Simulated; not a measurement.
Rb₂S (space group Fm-3m, No. 225): a calculation's input that goes back to an entry of the Crystallography Open Database (an earlier step may have relaxed or displaced it).

```
Rb S
1.0
     7.65000    0.00000    0.00000
     0.00000    7.65000    0.00000
     0.00000    0.00000    7.65000
Rb S
8 4
Direct
  0.25000 0.75000 0.75000
  0.25000 0.25000 0.75000
  0.25000 0.25000 0.25000
  0.25000 0.75000 0.25000
  0.75000 0.75000 0.25000
  0.75000 0.25000 0.25000
  0.75000 0.25000 0.75000
  0.75000 0.75000 0.75000
  0.00000 0.00000 0.00000
  0.00000 0.50000 0.50000
  0.50000 0.00000 0.50000
  0.50000 0.50000 0.00000
```

Bonds are taken as Rb–S below 3.7 Å. Atoms with one bond or none are removed and atoms with two bonds are replaced by edges, until no such atom is left.

What net does this leave?

The result is a binodal (4,8)-connected, three-periodic net: Rb is a 4-connected node; S is an 8-connected node, in the ratio 2:1. It is the flu net, known from fluorite. It is a single net, without interpenetration.

| node | links | point symbol | coordination sequence |
| --- | --- | --- | --- |
| Rb | 4 | 4⁶ | 4 22 24 82 64 |
| S | 8 | 4¹²·6¹²·8⁴ | 8 12 48 42 128 |

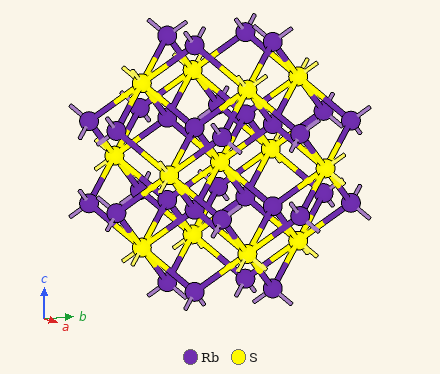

Nodes are coloured by element. Short stubs are edges that leave the cut-out.

Time and hardware: the calculation behind this (3 atoms in its input) needed 13 s on one thread (processor not recorded). The program was a development build.
